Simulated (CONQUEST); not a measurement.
## A series of single points on YHg

System: YHg (Pm-3m, 2 atoms in the cell).
Method: Kohn-Sham DFT of a periodic cell, PBEsol, PseudoDojo NC PBEsol, no spin polarisation (CONQUEST 1.3).

The 7 runs differ only in the geometry, by an even scaling of the cell at fixed fractional positions. The structure derives from an entry of the Crystallography Open Database.

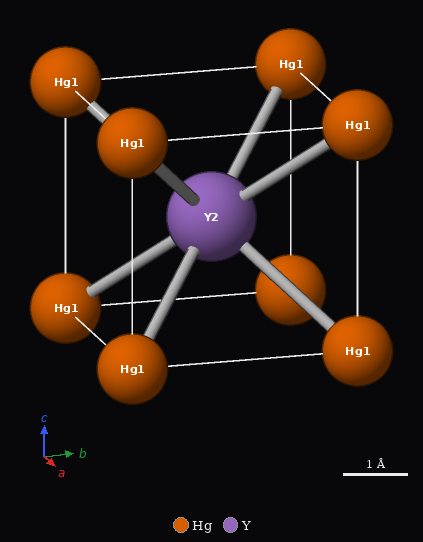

Figure 1. The structure of run 4 (ball-and-stick view of the cell of the calculation, seen slightly off an axis; atoms are numbered from 1 in the order of the input).

**Input of run 4**
```
IO.Title YHg
IO.Coordinates coords.dat
IO.FractionalAtomicCoords T
IO.Iprint 2
IO.Iprint_init 1
General.NumberOfSpecies 2
General.PseudopotentialType hamann
General.DistanceUnits A
AtomMove.TypeOfRun static
AtomMove.FullStress T
Grid.PointsAlongX 36
Grid.PointsAlongY 36
Grid.PointsAlongZ 36
DM.SolutionMethod diagon
Diag.MPMesh T
Diag.GammaCentred T
Diag.MPMeshX 4
Diag.MPMeshY 4
Diag.MPMeshZ 4
Diag.kT 0.00183747
minE.SCTolerance 1e-6
Diag.SmearingType 1
Diag.MPOrder 1
SC.MaxIters 100
IO.AtomChargeOutput T
%block ChemicalSpeciesLabel
1 200.590 Hg
2 88.910 Y
%endblock
```

Command:
```bash
Conquest
```

Lattice vectors (Å) and fractional positions of run 4:
```
   3.680000    0.000000    0.000000
   0.000000    3.680000    0.000000
   0.000000    0.000000    3.680000
Hg  0.000000  0.000000  0.000000
Y   0.500000  0.500000  0.500000
```

Run 5 has the same physical settings and fractional positions; its lattice vectors (Å) are:
```
   3.704372    0.000000    0.000000
   0.000000    3.704372    0.000000
   0.000000    0.000000    3.704372
```

**Results, with one run withheld**

```tsv
run	volume per atom (Å³)	free energy per atom, from the lowest run given (meV)	pressure (GPa)
1	23.423	17.65	4.47
2	23.921	6.27	2.78
3	24.420	0.00	1.29
4	24.918	0.68	−1.05
5	25.416	?	?
6	25.915	13.24	−2.88
7	26.413	23.79	−3.91
```

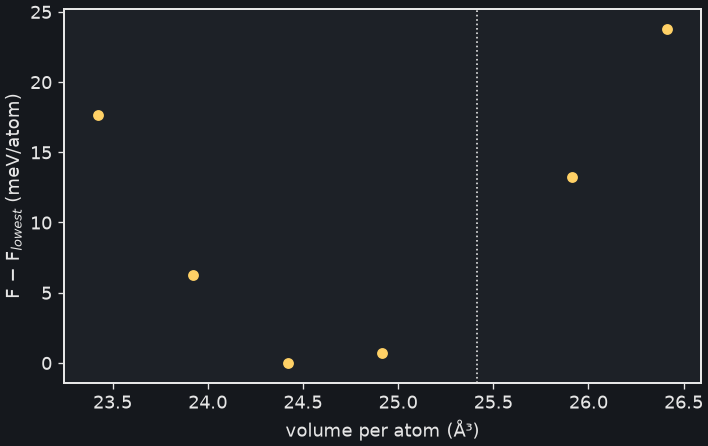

Figure 2. Free energy per atom of the runs given; the dotted line marks run 5.

Fit the runs given and predict run 5.

A cubic polynomial in V^(−2/3) (the Birch–Murnaghan form), fitted to the 6 runs given, misses them by at most 0.47 meV per atom. With x = V^(−2/3) − 0.11760 Å⁻², it reads F = 0.11611 − 870.77 x + 9.404e+05 x² + 2.2679e+07 x³ (meV per atom). At run 5 it gives 5.09 meV per atom, and the run itself gives 5.88. The slope of the fit gives a pressure −dF/dV of −2.06 GPa there, and the run prints −2.02 GPa. The fit has its minimum at 24.653 Å³ per atom, where V d²F/dV² gives 78.2 GPa: the bulk modulus at this level, since symmetry fixes the shape and the positions.

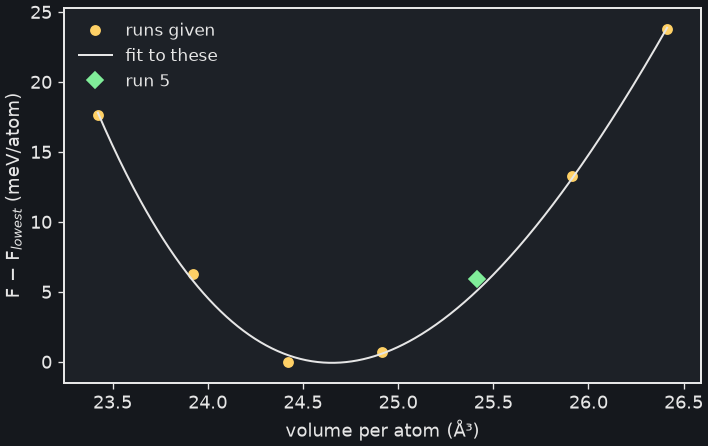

Figure 3. The fit and the withheld run.

**Some lines of the output (run 5)**
```
[...]
          DFT Total Energy                 :      -207.349932470323836 Ha
          Free Energy (E-TS)               :      -207.354890117746180 Ha
          DFT Total Energy                 :      -207.354785605113108 Ha
          Free Energy (E-TS)               :      -207.354845686915780 Ha
          DFT Total Energy                 :      -207.354809438780592 Ha
          Free Energy (E-TS)               :      -207.354844632977461 Ha
          DFT Total Energy                 :      -207.354808783593484 Ha
          Free Energy (E-TS)               :      -207.354844150762972 Ha
          DFT Total Energy                 :      -207.354809266439588 Ha
          Free Energy (E-TS)               :      -207.354844002165095 Ha
          DFT Total Energy                 :      -207.354809247561150 Ha
      | Free Energy as E-TS      =      -207.354844002165095 Ha
      |* DFT total energy        =      -207.354809247561150 Ha
    force: Average pressure:     -2.02039155 GPa
```

Notes: Points of doubt noted for this run: output prints bohr positions as angstrom. Spin–orbit coupling is left out, which matters for Hg. With a small basis of atomic orbitals these values can differ much from converged plane-wave results.

Run times: 7 timed runs behind this (PBEsol equation of state) took 27 to 33 s of wall time each (median 30 s), on one thread of Intel Xeon 6975P-C (Granite Rapids). The hosts were shared, so the times are rough.
